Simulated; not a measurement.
# Calculations on HCl

### Vibrations

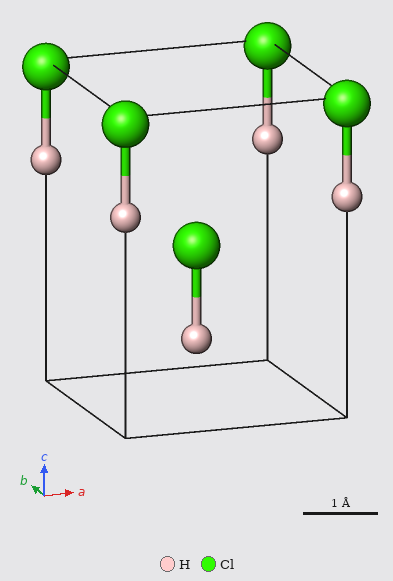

Phonons of solid HCl relaxed at 14 GPa, space group I4mm (No. 107), at the zone centre. A ball-and-stick model of the conventional cell (2 times the calculation's cell), seen slightly off an axis. Lengths and directions refer to the drawn axes.

Method: DFT PBEsol, scalar-relativistic, plane waves, PAW. (plane-wave cutoff 420 eV; k-point mesh 8 × 8 × 8; occupations fixed; target pressure 14 GPa; no spin polarisation)

Frequencies are those without the non-analytic (LO–TO) term.

**Give the spectrum at this point.**

The calculation's cell holds 2 atoms, so there are 3 optical modes, in 2 levels. The optical modes span E + A₁. One level is unstable (imaginary frequency).

```csv
level,symmetry,frequency (cm⁻¹),activity
1,E,57i,infrared- and Raman-active
2,A₁,2640,infrared- and Raman-active
```

The modes drawn as arrows (one member of each degenerate set):

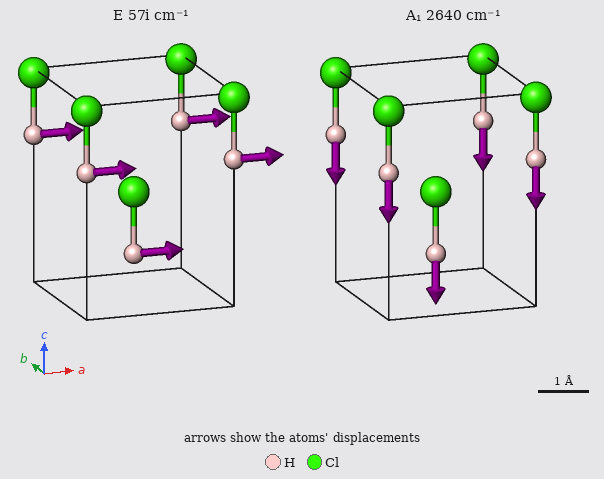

### Vibrations

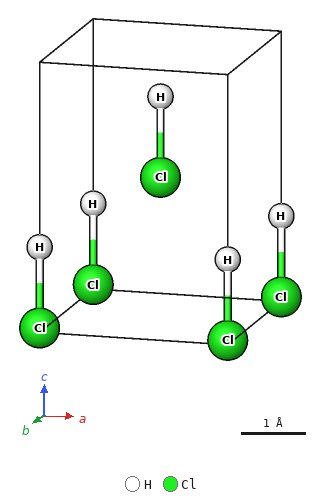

Lattice vibrations of solid HCl relaxed at 22 GPa, space group I4mm (No. 107), at the zone centre. A ball-and-stick model of the conventional cell (2 times the calculation's cell), seen from a free direction. Lengths and directions refer to the drawn axes.

All numbers below come from DFT PBEsol, scalar-relativistic, plane waves, PAW.

Input
```yaml
crystal:
  lattice:
    - [-1.5393457517, 1.5393457592, 2.1848719562]
    - [1.5393457517, -1.5393457592, 2.1848719562]
    - [1.5393457517, 1.5393457592, -2.1848719562]
  atoms:
    - { symbol: H, position: [0.6844103254, 0.6844103254, 0.0] }
    - { symbol: Cl, position: [0.9835896746, 0.9835896746, 0.0] }
basis:
  ecutwfc: 420
kpoints:
  mp_grid: { grid: [8, 8, 8] }
hamiltonian:
  xc: pbesol
scf:
  occupations: { method: fixed }
output:
  eigenvalues: true
phonons:
  method: dfpt
  dielectric: true
  rigid_motions: translations
  eigenvectors: true
```

Frequencies are those without the non-analytic (LO–TO) term.

> List the optical modes.

The calculation's cell holds 2 atoms, so there are 3 optical modes, in 2 levels. The optical modes span E + A₁. One level is unstable (imaginary frequency).

```tsv
level	symmetry	frequency (cm⁻¹)	activity
1	E	168i	infrared- and Raman-active
2	A₁	2607	infrared- and Raman-active
```

The modes drawn as arrows (one member of each degenerate set):

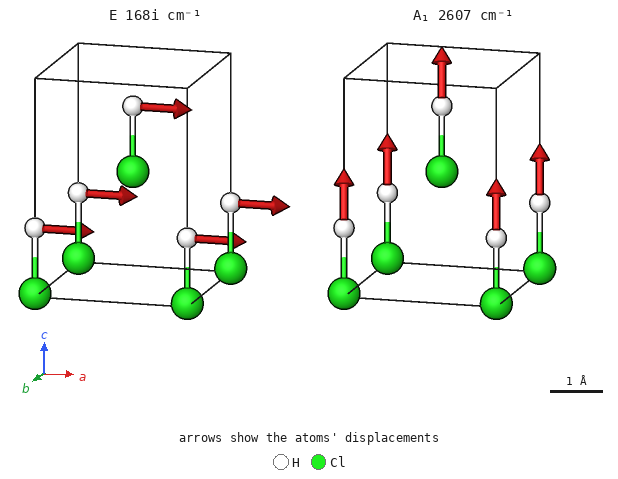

### Softest mode

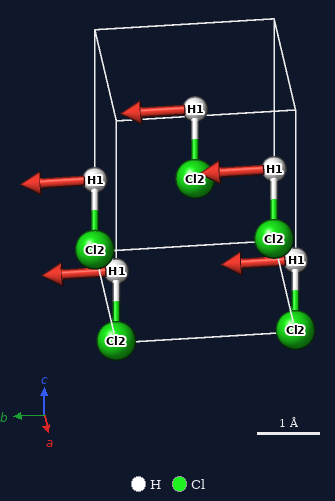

The lowest optical mode of crystalline HCl relaxed at 42 GPa, space group I4mm (No. 107), at the zone centre. The red arrows are the displacements of the atoms (eigenvector over the root of the mass), of arbitrary overall length and sign. A ball-and-stick model of the conventional cell (2 times the calculation's cell), seen from a free direction. Lengths and directions refer to the drawn axes.

Theory: DFT PBEsol, scalar-relativistic, plane waves, PAW. (plane-wave cutoff 420 eV; k-point mesh 8 × 8 × 8; occupations fixed; target pressure 42 GPa; no spin polarisation)

Frequencies are those without the non-analytic (LO–TO) term.

Question: Is the structure stable against all modes at this point?

Answer: No. This is the E mode (doubly degenerate; one member of the set is drawn) at 295i cm⁻¹, the lowest optical level, infrared- and Raman-active by symmetry. The Cl atoms hardly move; the H sublattice moves as a whole against them, along b; the Cl–H bond lengths don't change to first order, so for these it is a bending, tilting or sliding motion; the kinetic energy is shared as H 97 %, Cl 3 %. The frequency is imaginary, so the structure is unstable against this distortion. Freezing in the drawn pattern lowers the space group from I4mm to Cm (No. 8). Its infrared intensity is 28 (D/Å)²/amu for the set.

### Softest mode

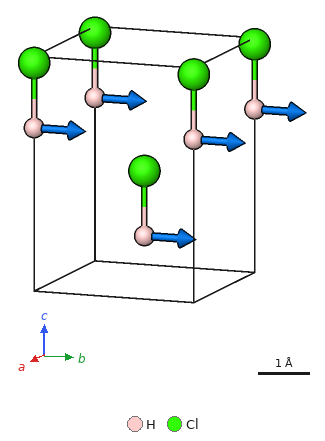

The lowest optical mode of a crystal of HCl relaxed at 6 GPa, space group I4mm (No. 107), at the zone centre. The blue arrows are the displacements of the atoms (eigenvector over the root of the mass), of arbitrary overall length and sign. A ball-and-stick model of the conventional cell (2 times the calculation's cell), seen slightly off an axis. Lengths and directions refer to the drawn axes.

Method: DFT PBEsol, scalar-relativistic, plane waves, PAW.

The input:
```yaml
crystal:
  lattice:
    - [-1.6878811098, 1.6878811049, 2.3605568108]
    - [1.6878811098, -1.6878811049, 2.3605568108]
    - [1.6878811098, 1.6878811049, -2.3605568108]
  atoms:
    - { symbol: H, position: [0.6957584325, 0.6957584325, 0.0] }
    - { symbol: Cl, position: [0.9722415675, 0.9722415675, 0.0] }
basis:
  ecutwfc: 420
kpoints:
  mp_grid: { grid: [8, 8, 8] }
hamiltonian:
  xc: pbesol
scf:
  occupations: { method: fixed }
output:
  eigenvalues: true
phonons:
  method: dfpt
  dielectric: true
  rigid_motions: translations
  eigenvectors: true
```

Frequencies are those without the non-analytic (LO–TO) term.

> Is this crystal at a minimum with respect to the drawn distortion?

Yes: this softest mode has a real frequency, and so have all others here. That speaks for this wave vector alone: the rest of the zone isn't judged here. This is the E mode (doubly degenerate; one member of the set is drawn) at 147 cm⁻¹, the lowest optical level, infrared- and Raman-active by symmetry. The Cl atoms hardly move; the H sublattice moves as a whole against them, along b; the Cl–H bond lengths don't change to first order, so for these it is a bending, tilting or sliding motion; the kinetic energy is shared as H 97 %, Cl 3 %. Its infrared intensity is 9.4 (D/Å)²/amu for the set.

Time and hardware: 4 timed runs behind this (PBEsol phonon) took 17 to 25 s of wall time each, on one thread (processor not recorded). The program was a development build.
